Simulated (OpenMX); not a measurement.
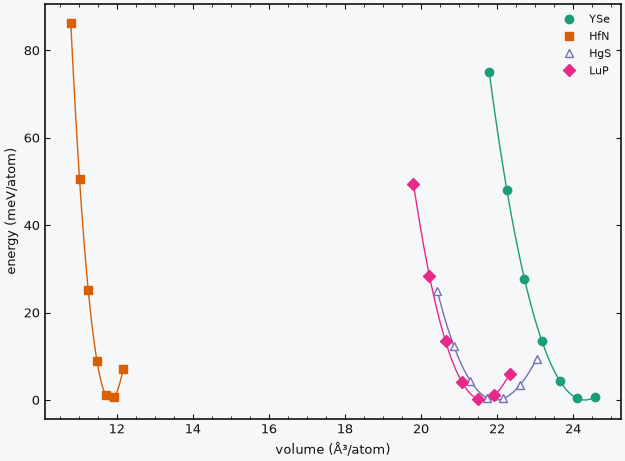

Plotted: energy against volume, with one curve for each compound, for HfN, HgS, LuP and YSe (all in space group Fm-3m (No. 225)).

Calculation (OpenMX 3.8.5): DFT in numerical atomic orbitals with pseudopotentials, no spin polarisation; energies at scaled volumes of the given cell, shape and fractions fixed, counted from the fit's minimum, third-order Birch-Murnaghan fit. Level: PBE.

```csv
setting,value
occupations,Fermi–Dirac
smearing width,0.05 eV
potentials,OpenMX 2013 PBE set
```

Settings that differ: YSe: k mesh 9×9×9; HfN: k mesh 11×11×11; HgS: k mesh 9×9×9; LuP: k mesh 9×9×9.

Q: Order the curves by fitted equilibrium volume, smallest first.

A: HfN 11.837, LuP 21.631, HgS 21.972, YSe 24.303 Å³/atom.

Q: Order the curves by fitted bulk modulus, smallest first.

A: HgS 63.9, YSe 76.7, LuP 89.5, HfN 254.5 GPa.

Keep in mind: spin-orbit coupling left out, heavy elements (HgS).

Run times: 28 of the runs behind this (PBE single point; inputs of 2 atoms) took 64 s to 2.2 min of wall time each (median 96 s), on one thread of Arm Neoverse V1 or Arm Neoverse V2. Launch command of the longest: `openmx HgS.dat -nt 1 > HgS.std`. The hosts were shared with other jobs, which can slow a run.
